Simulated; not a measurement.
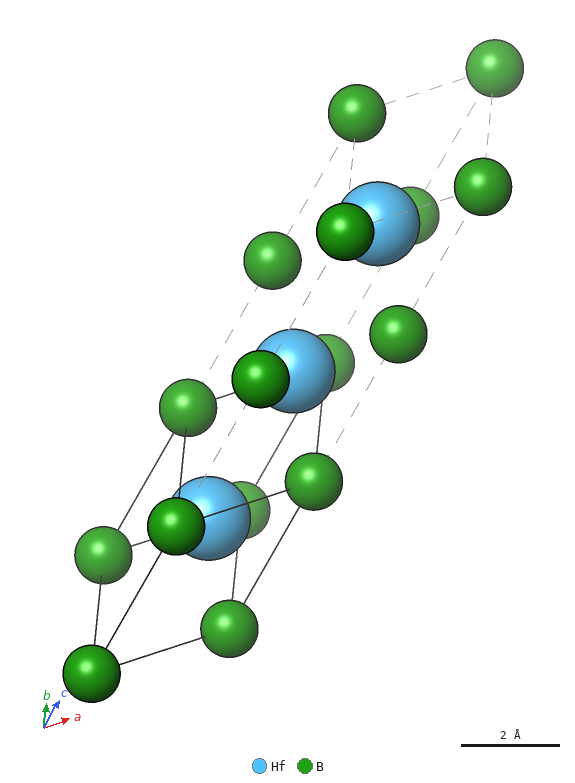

Structure drawing (spheres-only), viewed from a general direction. A 1×1×3 array of cells is drawn; the simulation cell has the solid edges.

This input was run:
```yaml
crystal:
  lattice:
    - [0.2898390969, 2.4636323236, 2.4636323236]
    - [2.4636323236, 0.2898390969, 2.4636323236]
    - [2.4636323236, 2.4636323236, 0.2898390969]
  atoms:
    - { symbol: Hf, position: [0.5, 0.5, 0.5] }
    - { symbol: B, position: [0.0, 0.0, 0.0] }
basis:
  ecutwfc: 420
kpoints:
  mp_grid: { grid: [20, 20, 20] }
hamiltonian:
  xc: pbesol
scf:
  occupations: { method: gaussian, width: 0.15 }
output:
  forces: true
  stress: true
  eigenvalues: true
  write_density: true
  write_potential: true
  elf: true
  volumetric_format: npy
```
Run as:
```sh
dft run input.yaml --threads 1 --pin off --max-ram 2560MiB --backend cpu --events-out ev --progress --plain --runs-dir out
```

All computed values are from the program, DFT PBEsol, scalar-relativistic, plane waves, PAW. Settings: plane-wave cutoff 420 eV, Brillouin-zone sampling on a 20×20×20 mesh, Gaussian smearing of 0.15 eV, no spin polarisation.

Does it come out as a metal, or with a gap?

Answer. A metal: bands cross the Fermi level.

What is the pressure at this volume?

Answer. The computed pressure is 23.7 GPa (compressed: it would expand).

The initial geometry was a structure as deposited in the Crystallography Open Database. The cell was then strained or its atoms displaced on purpose. It was the input of a calculation with the program.

At this level of theory the run's own cell isn't at rest (compressed, at 24 GPa), so its distances can differ from those at equilibrium, the more so the softer the solid.

Run time: the PBEsol single point behind this (2 atoms in its input) took 28 s of wall time on one thread of Arm Neoverse V2, with a peak memory of 0.55 GiB. The host was shared with other jobs. The program was a development build.
